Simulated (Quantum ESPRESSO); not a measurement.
# GaN: band-structure run (part 1 of 2)

GaN (P6₃mc, 4 atoms in the cell), computed with Kohn-Sham DFT of a periodic cell, PBEsol, PseudoDojo 0.4 SR PBEsol stringent, no spin polarisation (Quantum ESPRESSO 7.5).

The structure derives from an entry of the Crystallography Open Database.

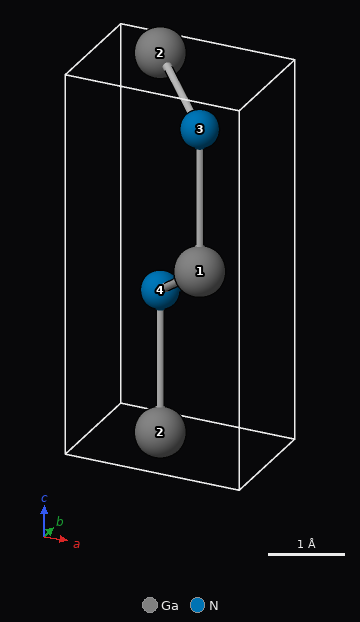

Figure 1. The input geometry (ball-and-stick view of the cell of the calculation, seen slightly off an axis; atoms are numbered from 1 in the order of the input).

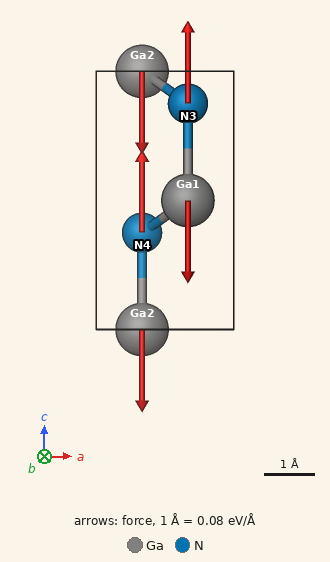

Figure 2. Forces on the atoms as red arrows (ball-and-stick view of the cell of the calculation, along the b axis; atoms are numbered from 1 in the order of the input). The largest act on N3, N4 (0.13 eV/Å); Ga1, Ga2 (0.13 eV/Å). The geometry is not a stationary point of this energy.

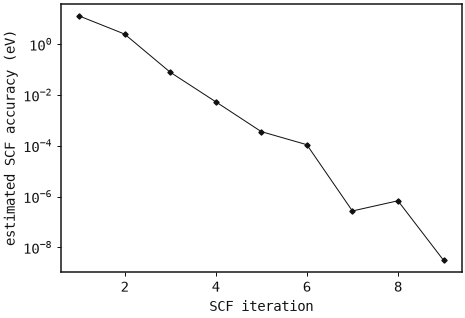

Figure 3. Convergence of the self-consistent field: estimated SCF accuracy against the iteration. The field takes 9 iterations in all.

The input and output of the run follow.

**Input**
```
&CONTROL
  calculation = 'scf'
  prefix = 'pwscf'
  outdir = './tmp'
  pseudo_dir = './pseudo'
  tprnfor = .true.
  tstress = .true.
  disk_io = 'low'
/
&SYSTEM
  ibrav = 0
  nat = 4
  ntyp = 2
  ecutwfc = 114
  nbnd = 36
  occupations = 'smearing'
  smearing = 'fd'
  degauss = 0.00367493
/
&ELECTRONS
  conv_thr = 8d-10
  electron_maxstep = 120
  mixing_beta = 0.5
/
ATOMIC_SPECIES
Ga    69.7230 Ga.upf
N     14.0070 N.upf
CELL_PARAMETERS angstrom
   3.1800000000    0.0000000000    0.0000000000
  -1.5900000000    2.7539607840    0.0000000000
   0.0000000000    0.0000000000    5.1660000000
ATOMIC_POSITIONS crystal
Ga     0.6666666667    0.3333333333    0.5000000000
Ga     0.3333333333    0.6666666667    0.0000000000
N      0.6666666667    0.3333333333    0.8750000000
N      0.3333333333    0.6666666667    0.3750000000
K_POINTS automatic
10 10 5 0 0 0
```

**File bands.in**
```
&CONTROL
  calculation = 'bands'
  prefix = 'pwscf'
  outdir = './tmp'
  pseudo_dir = './pseudo'
  disk_io = 'low'
  verbosity = 'high'
/
&SYSTEM
  ibrav = 0
  nat = 4
  ntyp = 2
  ecutwfc = 114
  nbnd = 36
  occupations = 'smearing'
  smearing = 'fd'
  degauss = 0.00367493
/
&ELECTRONS
  conv_thr = 1d-08
  electron_maxstep = 120
  mixing_beta = 0.5
  diago_full_acc = .true.
/
ATOMIC_SPECIES
Ga    69.7230 Ga.upf
N     14.0070 N.upf
CELL_PARAMETERS angstrom
   3.1800000000    0.0000000000    0.0000000000
  -1.5900000000    2.7539607840    0.0000000000
   0.0000000000    0.0000000000    5.1660000000
ATOMIC_POSITIONS crystal
Ga     0.6666666667    0.3333333333    0.5000000000
Ga     0.3333333333    0.6666666667    0.0000000000
N      0.6666666667    0.3333333333    0.8750000000
N      0.3333333333    0.6666666667    0.3750000000
K_POINTS crystal
60
 0.0000000000  0.0000000000  0.0000000000 1
 0.0714285714  0.0000000000  0.0000000000 1
 0.1428571429  0.0000000000  0.0000000000 1
 0.2142857143  0.0000000000  0.0000000000 1
 0.2857142857  0.0000000000  0.0000000000 1
 0.3571428571  0.0000000000  0.0000000000 1
 0.4285714286  0.0000000000  0.0000000000 1
 0.5000000000  0.0000000000  0.0000000000 1
 0.4583333333  0.0833333333  0.0000000000 1
 0.4166666667  0.1666666667  0.0000000000 1
 0.3750000000  0.2500000000  0.0000000000 1
 0.3333333333  0.3333333333  0.0000000000 1
 0.2962962963  0.2962962963  0.0000000000 1
 0.2592592593  0.2592592593  0.0000000000 1
 0.2222222222  0.2222222222  0.0000000000 1
 0.1851851852  0.1851851852  0.0000000000 1
 0.1481481481  0.1481481481  0.0000000000 1
 0.1111111111  0.1111111111  0.0000000000 1
 0.0740740741  0.0740740741  0.0000000000 1
 0.0370370370  0.0370370370  0.0000000000 1
 0.0000000000  0.0000000000  0.0000000000 1
 0.0000000000  0.0000000000  0.1250000000 1
 0.0000000000  0.0000000000  0.2500000000 1
 0.0000000000  0.0000000000  0.3750000000 1
 0.0000000000  0.0000000000  0.5000000000 1
 0.0625000000  0.0000000000  0.5000000000 1
 0.1250000000  0.0000000000  0.5000000000 1
 0.1875000000  0.0000000000  0.5000000000 1
 0.2500000000  0.0000000000  0.5000000000 1
 0.3125000000  0.0000000000  0.5000000000 1
 0.3750000000  0.0000000000  0.5000000000 1
 0.4375000000  0.0000000000  0.5000000000 1
 0.5000000000  0.0000000000  0.5000000000 1
 0.4666666667  0.0666666667  0.5000000000 1
 0.4333333333  0.1333333333  0.5000000000 1
 0.4000000000  0.2000000000  0.5000000000 1
 0.3666666667  0.2666666667  0.5000000000 1
 0.3333333333  0.3333333333  0.5000000000 1
 0.3030303030  0.3030303030  0.5000000000 1
 0.2727272727  0.2727272727  0.5000000000 1
 0.2424242424  0.2424242424  0.5000000000 1
 0.2121212121  0.2121212121  0.5000000000 1
 0.1818181818  0.1818181818  0.5000000000 1
 0.1515151515  0.1515151515  0.5000000000 1
 0.1212121212  0.1212121212  0.5000000000 1
 0.0909090909  0.0909090909  0.5000000000 1
 0.0606060606  0.0606060606  0.5000000000 1
 0.0303030303  0.0303030303  0.5000000000 1
 0.0000000000  0.0000000000  0.5000000000 1
 0.5000000000  0.0000000000  0.5000000000 1
 0.5000000000  0.0000000000  0.4000000000 1
 0.5000000000  0.0000000000  0.3000000000 1
 0.5000000000  0.0000000000  0.2000000000 1
 0.5000000000  0.0000000000  0.1000000000 1
 0.5000000000  0.0000000000  0.0000000000 1
 0.3333333333  0.3333333333  0.0000000000 1
 0.3333333333  0.3333333333  0.1250000000 1
 0.3333333333  0.3333333333  0.2500000000 1
 0.3333333333  0.3333333333  0.3750000000 1
 0.3333333333  0.3333333333  0.5000000000 1
```

Run as:
```bash
OMP_NUM_THREADS=1 pw.x -in pw.in > pw.out
OMP_NUM_THREADS=1 pw.x -in bands.in > bands.out
```

**Log**
```
This program is part of the open-source Quantum ESPRESSO suite
     for quantum simulation of materials; please cite
         "P. Giannozzi et al., J. Phys.:Condens. Matter 21 395502 (2009);
         "P. Giannozzi et al., J. Phys.:Condens. Matter 29 465901 (2017);
         "P. Giannozzi et al., J. Chem. Phys. 152 154105 (2020);
          URL
     in publications or presentations arising from this work. More details at

     Message from routine setup:
     using ibrav=0 with symmetry is DISCOURAGED, use correct ibrav instead

     G-vector sticks info
     --------------------
     sticks:   dense  smooth     PW     G-vecs:    dense   smooth      PW
     Sum        1135    1135    313                50245    50245    7511

     Using Slab Decomposition

     bravais-lattice index     =            0
     lattice parameter (alat)  =       6.0093  a.u.
     unit-cell volume          =     305.3064 (a.u.)^3
     number of atoms/cell      =            4
     number of atomic types    =            2
     number of electrons       =        52.00
     number of Kohn-Sham states=           36
     kinetic-energy cutoff     =     114.0000  Ry
     charge density cutoff     =     456.0000  Ry
     scf convergence threshold =      8.0E-10
     mixing beta               =       0.5000
     number of iterations used =            8  plain     mixing
     Exchange-correlation= PBESOL
                           (   1   4  10   8   0   0   0)

     celldm(1)=   6.009329  celldm(2)=   0.000000  celldm(3)=   0.000000
     celldm(4)=   0.000000  celldm(5)=   0.000000  celldm(6)=   0.000000

     crystal axes: (cart. coord. in units of alat)
               a(1) = (   1.000000   0.000000   0.000000 )
               a(2) = (  -0.500000   0.866025   0.000000 )
               a(3) = (   0.000000   0.000000   1.624528 )

     reciprocal axes: (cart. coord. in units 2 pi/alat)
               b(1) = (  1.000000  0.577350 -0.000000 )
               b(2) = (  0.000000  1.154701  0.000000 )
               b(3) = (  0.000000 -0.000000  0.615563 )

     PseudoPot. # 1 for Ga read from file:
     Ga.upf
     Pseudo is Norm-conserving + core correction, Zval = 21.0
     Generated using ONCVPSP code by D. R. Hamann
     Using radial grid of 1902 points,  6 beta functions with:
                l(1) =   0
                l(2) =   0
                l(3) =   1
                l(4) =   1
                l(5) =   2
                l(6) =   2

     PseudoPot. # 2 for N  read from file:
     N.upf
     Pseudo is Norm-conserving + core correction, Zval =  5.0
     Generated using ONCVPSP code by D. R. Hamann
     Using radial grid of 1058 points,  4 beta functions with:
                l(1) =   0
                l(2) =   0
                l(3) =   1
                l(4) =   1

     atomic species   valence    mass     pseudopotential
     Ga               21.00    69.72300     Ga( 1.00)
     N                 5.00    14.00700     N ( 1.00)

     12 Sym. Ops. (no inversion) found ( 6 have fractional translation)

   Cartesian axes

     site n.     atom                  positions (alat units)
         1        Ga     tau(   1) = (   0.5000000   0.2886751   0.8122642  )
         2        Ga     tau(   2) = (  -0.0000000   0.5773503   0.0000000  )
         3        N      tau(   3) = (   0.5000000   0.2886751   1.4214623  )
         4        N      tau(   4) = (  -0.0000000   0.5773503   0.6091981  )

     number of k points=    42  Fermi-Dirac smearing, width (Ry)=  0.0037
                       cart. coord. in units 2pi/alat
        k(    1) = (   0.0000000   0.0000000   0.0000000), wk =   0.0040000
        k(    2) = (   0.0000000   0.0000000   0.1231127), wk =   0.0080000
        k(    3) = (   0.0000000   0.0000000   0.2462253), wk =   0.0080000
        k(    4) = (   0.0000000   0.1154701   0.0000000), wk =   0.0240000
        k(    5) = (   0.0000000   0.1154701   0.1231127), wk =   0.0480000
        k(    6) = (   0.0000000   0.1154701   0.2462253), wk =   0.0480000
        k(    7) = (   0.0000000   0.2309401   0.0000000), wk =   0.0240000
        k(    8) = (   0.0000000   0.2309401   0.1231127), wk =   0.0480000
        k(    9) = (   0.0000000   0.2309401   0.2462253), wk =   0.0480000
        k(   10) = (   0.0000000   0.3464102   0.0000000), wk =   0.0240000
        k(   11) = (   0.0000000   0.3464102   0.1231127), wk =   0.0480000
        k(   12) = (   0.0000000   0.3464102   0.2462253), wk =   0.0480000
        k(   13) = (   0.0000000   0.4618802   0.0000000), wk =   0.0240000
        k(   14) = (   0.0000000   0.4618802   0.1231127), wk =   0.0480000
        k(   15) = (   0.0000000   0.4618802   0.2462253), wk =   0.0480000
        k(   16) = (   0.0000000  -0.5773503   0.0000000), wk =   0.0120000
        k(   17) = (   0.0000000  -0.5773503   0.1231127), wk =   0.0240000
        k(   18) = (   0.0000000  -0.5773503   0.2462253), wk =   0.0240000
        k(   19) = (   0.1000000   0.1732051   0.0000000), wk =   0.0240000
        k(   20) = (   0.1000000   0.1732051   0.1231127), wk =   0.0480000
        k(   21) = (   0.1000000   0.1732051   0.2462253), wk =   0.0480000
        k(   22) = (   0.1000000   0.2886751   0.0000000), wk =   0.0480000
        k(   23) = (   0.1000000   0.2886751   0.1231127), wk =   0.0960000
        k(   24) = (   0.1000000   0.2886751   0.2462253), wk =   0.0960000
        k(   25) = (   0.1000000   0.4041452   0.0000000), wk =   0.0480000
        k(   26) = (   0.1000000   0.4041452   0.1231127), wk =   0.0960000
        k(   27) = (   0.1000000   0.4041452   0.2462253), wk =   0.0960000
        k(   28) = (   0.1000000   0.5196152   0.0000000), wk =   0.0480000
        k(   29) = (   0.1000000   0.5196152   0.1231127), wk =   0.0960000
        k(   30) = (   0.1000000   0.5196152   0.2462253), wk =   0.0960000
        k(   31) = (   0.2000000   0.3464102   0.0000000), wk =   0.0240000
        k(   32) = (   0.2000000   0.3464102   0.1231127), wk =   0.0480000
        k(   33) = (   0.2000000   0.3464102   0.2462253), wk =   0.0480000
        k(   34) = (   0.2000000   0.4618802   0.0000000), wk =   0.0480000
        k(   35) = (   0.2000000   0.4618802   0.1231127), wk =   0.0960000
        k(   36) = (   0.2000000   0.4618802   0.2462253), wk =   0.0960000
        k(   37) = (   0.2000000   0.5773503   0.0000000), wk =   0.0240000
        k(   38) = (   0.2000000   0.5773503   0.1231127), wk =   0.0480000
        k(   39) = (   0.2000000   0.5773503   0.2462253), wk =   0.0480000
        k(   40) = (   0.3000000   0.5196152   0.0000000), wk =   0.0240000
        k(   41) = (   0.3000000   0.5196152   0.1231127), wk =   0.0480000
        k(   42) = (   0.3000000   0.5196152   0.2462253), wk =   0.0480000

     Dense  grid:    50245 G-vectors     FFT dimensions: (  45,  45,  72)

     Initial potential from superposition of free atoms

     starting charge      51.9951, renormalised to      52.0000
     Starting wfcs are   34 randomized atomic wfcs +    2 random wfcs

     Self-consistent Calculation

     iteration #  1     ecut=   114.00 Ry     beta= 0.50
     Davidson diagonalization with overlap
     ethr =  1.00E-02,  avg # of iterations =  4.0

     total energy              =   -1033.07814468 Ry
     estimated scf accuracy    <       0.95757371 Ry

     iteration #  2     ecut=   114.00 Ry     beta= 0.50
     Davidson diagonalization with overlap
     ethr =  1.84E-03,  avg # of iterations =  2.0

     total energy              =   -1033.35872659 Ry
     estimated scf accuracy    <       0.18730134 Ry

     iteration #  3     ecut=   114.00 Ry     beta= 0.50
     Davidson diagonalization with overlap
     ethr =  3.60E-04,  avg # of iterations =  2.0

     total energy              =   -1033.39017407 Ry
     estimated scf accuracy    <       0.00581197 Ry

     iteration #  4     ecut=   114.00 Ry     beta= 0.50
     Davidson diagonalization with overlap
     ethr =  1.12E-05,  avg # of iterations =  2.8

     total energy              =   -1033.39050323 Ry
     estimated scf accuracy    <       0.00039713 Ry

     iteration #  5     ecut=   114.00 Ry     beta= 0.50
     Davidson diagonalization with overlap
     ethr =  7.64E-07,  avg # of iterations =  2.2

     total energy              =   -1033.39059219 Ry
     estimated scf accuracy    <       0.00002617 Ry

     iteration #  6     ecut=   114.00 Ry     beta= 0.50
     Davidson diagonalization with overlap
     ethr =  5.03E-08,  avg # of iterations =  2.0

     total energy              =   -1033.39059504 Ry
     estimated scf accuracy    <       0.00000834 Ry

     iteration #  7     ecut=   114.00 Ry     beta= 0.50
     Davidson diagonalization with overlap
     ethr =  1.60E-08,  avg # of iterations =  2.0

     total energy              =   -1033.39059619 Ry
     estimated scf accuracy    <       0.00000002 Ry

     iteration #  8     ecut=   114.00 Ry     beta= 0.50
     Davidson diagonalization with overlap
     ethr =  4.17E-11,  avg # of iterations =  3.0

     total energy              =   -1033.39059619 Ry
     estimated scf accuracy    <       0.00000005 Ry

     iteration #  9     ecut=   114.00 Ry     beta= 0.50
     Davidson diagonalization with overlap
     ethr =  4.17E-11,  avg # of iterations =  2.0

     End of self-consistent calculation

          k = 0.0000 0.0000 0.0000 (  6315 PWs)   bands (ev):

  -129.9858-129.9857 -80.9015 -80.9015 -80.9015 -80.9012 -80.9012 -80.8999
    -4.3169  -3.3735  -1.7957  -1.7742  -1.7742  -1.7106  -1.7106  -1.5209
    -1.5209  -1.4178  -1.4178  -0.1194   4.5183  10.6528  10.6528  11.6609
    11.7228  11.7228  13.6652  15.9759  20.8773  21.5885  21.5885  22.5176
    23.4437  23.4437  26.1612  27.3030

          k = 0.0000 0.0000 0.1231 (  6255 PWs)   bands (ev):

  -129.9858-129.9857 -80.9015 -80.9015 -80.9013 -80.9012 -80.9012 -80.9000
    -4.1975  -3.4190  -1.7721  -1.7721  -1.7629  -1.7203  -1.7203  -1.5073
    -1.5073  -1.4243  -1.4243  -0.5282   5.2540  10.5881  10.7502  10.7502
    11.6160  11.6160  14.5428  16.0517  20.6134  21.6239  21.6368  21.6368
    23.0823  23.0823  26.5572  27.8400

          k = 0.0000 0.0000 0.2462 (  6261 PWs)   bands (ev):

  -129.9858-129.9858 -80.9014 -80.9014 -80.9013 -80.9013 -80.9009 -80.9004
    -3.8984  -3.5900  -1.7621  -1.7621  -1.7421  -1.7421  -1.6094  -1.4761
    -1.4761  -1.4446  -1.4446  -1.1967   6.8882   8.7824  11.0101  11.0101
    11.3408  11.3408  15.6458  16.1126  20.1841  20.4436  21.8783  21.8783
    22.4044  22.4044  27.3810  28.4821

          k = 0.0000 0.1155 0.0000 (  6287 PWs)   bands (ev):

  -129.9858-129.9857 -80.9016 -80.9015 -80.9014 -80.9013 -80.9012 -80.8999
    -4.2171  -3.3491  -1.7833  -1.7599  -1.7450  -1.6992  -1.6908  -1.5294
    -1.5218  -1.4349  -1.4155  -0.0475   4.6629   9.9267  10.4435  10.8898
    11.5593  11.6345  14.4238  16.5799  20.5595  20.9530  21.8447  22.5964
    23.0191  23.6560  25.3198  26.8028

          k = 0.0000 0.1155 0.1231 (  6286 PWs)   bands (ev):

  -129.9858-129.9857 -80.9016 -80.9015 -80.9014 -80.9013 -80.9013 -80.9000
    -4.1033  -3.3886  -1.7708  -1.7570  -1.7267  -1.7065  -1.7007  -1.5102
    -1.5084  -1.4445  -1.4228  -0.4449   5.3679  10.0187  10.2351  10.5497
    11.3400  11.5125  15.0247  16.6427  20.2553  20.8688  21.7936  21.8972
    22.8016  23.3110  26.1895  27.4151

          k = 0.0000 0.1155 0.2462 (  6266 PWs)   bands (ev):

  -129.9858-129.9858 -80.9015 -80.9015 -80.9014 -80.9014 -80.9009 -80.9004
    -3.8221  -3.5401  -1.7533  -1.7451  -1.7324  -1.7234  -1.6014  -1.4837
    -1.4771  -1.4445  -1.4381  -1.0999   6.9249   8.6710  10.4171  10.8346
    10.8951  11.2020  16.0455  16.6344  19.7736  20.0964  21.7081  22.1450
    22.2901  22.6622  27.4174  28.5522

          k = 0.0000 0.2309 0.0000 (  6284 PWs)   bands (ev):
```

The PBEsol band structure behind this (4 atoms in its input) took 4.4 min of wall time on one thread of Arm Neoverse V1. The host was shared with other jobs, which can slow a run.
